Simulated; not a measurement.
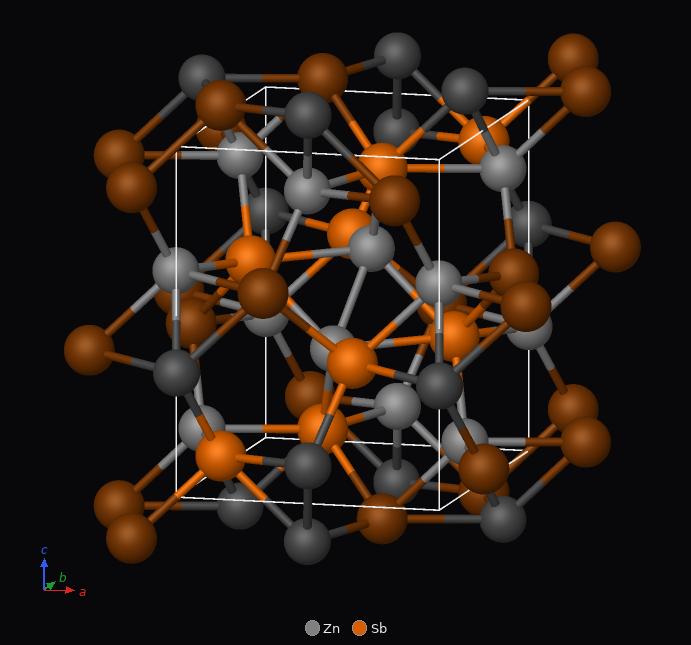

Ball-and-stick drawing of the structure, looking slightly off an axis. The edges of the conventional unit cell are marked. Atoms of adjacent cells appear where they bond to atoms in the box, in fainter colours.

ZnSb, space group Pbca (No. 61), a = 6.224 Å, b = 7.726 Å, c = 8.138 Å, α = 90.00°, β = 90.00°, γ = 90.00°. Its origin is a structure listed in the Materials Project. Earlier steps of the study may have refined or changed the cell and positions. A calculation with the program used it as input.

This one geometry was computed with an electronic-structure code (DFT, plane waves, PAW) at three levels of theory: HSE06, PBE and r2SCAN. It was relaxed beforehand with r2SCAN.

Which level gives the highest pressure at this volume, and what does that say about its equilibrium volume?

Highest: PBE (1.7 GPa), which points to the largest equilibrium volume. Lowest, with the smallest volume: r2SCAN (0.0 GPa). Levels within 0.5 GPa of each other can't be told apart.

How does the band gap change with the level of theory?

PBE: a gap of 0.07 eV, indirect; r2SCAN: a gap of 0.35 eV, indirect; HSE06: a gap of 0.64 eV, indirect.

Collect the results in a table.

| level | cutoff (eV) | k-mesh of the run's cell | gap (eV) | pressure (GPa) |
| --- | --- | --- | --- | --- |
| HSE06 | 420 | 2×2×2 | 0.64 | 0.9 |
| PBE | 420 | 4×4×4 | 0.07 | 1.7 |
| r2SCAN | 500 | 4×4×4 | 0.35 | 0.0 |

Gaps are taken on the k-mesh, the band path or extra points of each run.

Wall times with 16 atoms in the input: PBE band structure, 17 s; r2SCAN single point, 19 s; HSE06 single point, 2.1 min. They ran on one NVIDIA H100 GPU, with 2 threads of AMD EPYC 7R13 (Zen 3). Each time covers all that its run computed. The hosts were shared with other jobs. The program was a development build.
